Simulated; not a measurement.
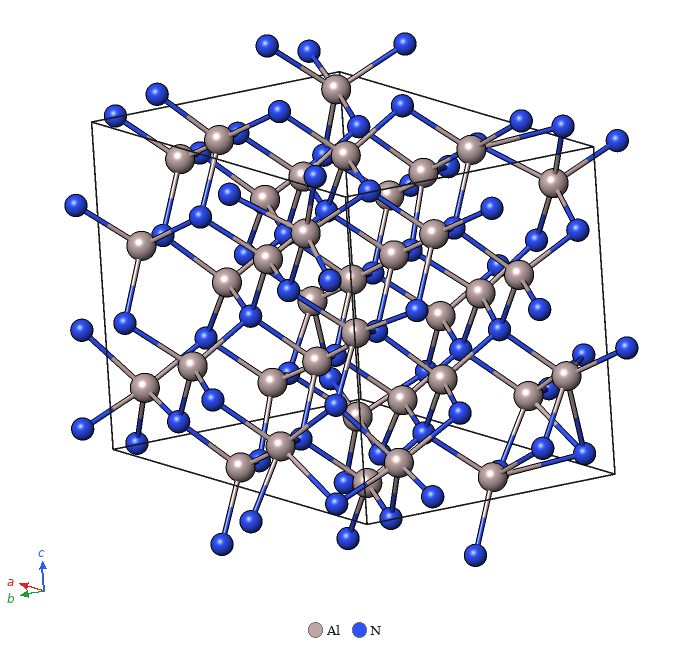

Ball-and-stick drawing of the structure, looking from a general direction. The outline marks the simulation cell. A few atoms beyond the faces are included. Cell: a = 8.023 Å, b = 8.023 Å, c = 8.023 Å, α = 85.02°, β = 85.02°, γ = 85.02°.

What is this?

- The solid is Al24N25.
- It belongs to space group R3 (No. 146) and has a rhombohedral (trigonal R) lattice.
- Content of the cell: 24 Al, 25 N (Z = 1).
- Neighbours within bonding distance: Al 4 to 5 (mean 4.2) and N 4 to 6 (mean 4.1).

The initial geometry was a structure listed in the Materials Project, repeated into a supercell with a point defect put in. The atoms were relaxed in a fixed cell with DFT PBE, scalar-relativistic, plane waves, PAW.

Cost: the PBE relaxation behind this (49 atoms in its input) needed 25 s on 4 threads of Arm Neoverse V2, with a peak memory of 0.75 GiB. The host was shared, and the program was a development build.
